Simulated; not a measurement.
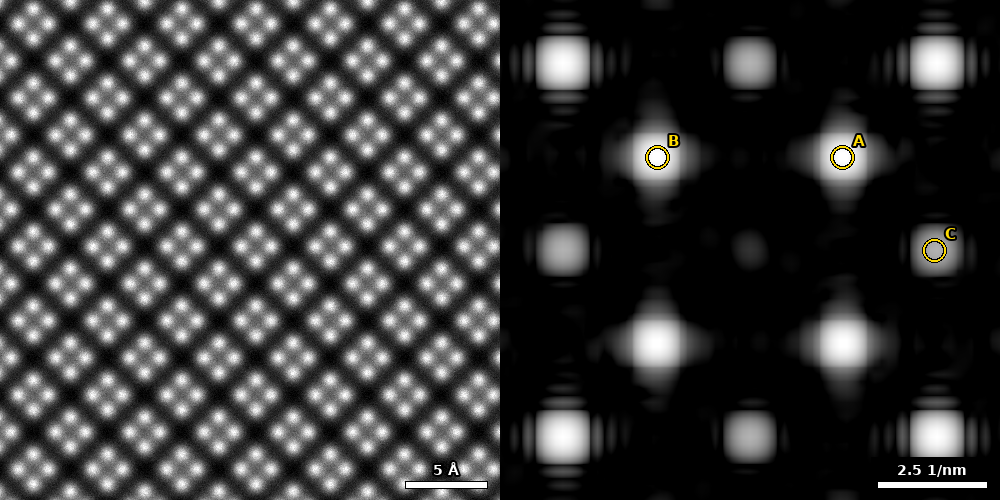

iDPC-like image of a crystal. Simulated as the projected potential of neutral atoms (B = 0.3 Å²) blurred by a 0.57 Å probe, the thin-sample limit of integrated differential phase contrast. Shot noise was added.

The right panel is the modulus of the image's Fourier transform on a logarithmic scale.

Question: Which lattice spacings do the marked spots stand for, and what angle do A and B enclose?

Answer: A: 3.3 Å, B: 3.3 Å, C: 2.3 Å; A and B enclose about 90°.

The crystal is Si (Ia-3, No. 206) along [001]; the spots are (0 -2 0), (200) and (-2 -2 0). Model: the geometry relaxed with DFT, PBEsol, plane waves (420 eV) with PAW, scalar-relativistic.

Timing: the PBEsol relaxation behind this (8 atoms in its input) took 2.5 s on 4 threads of Arm Neoverse V1, with a peak memory of 0.43 GiB. The host was shared, so the time is rough. The program was a development build.
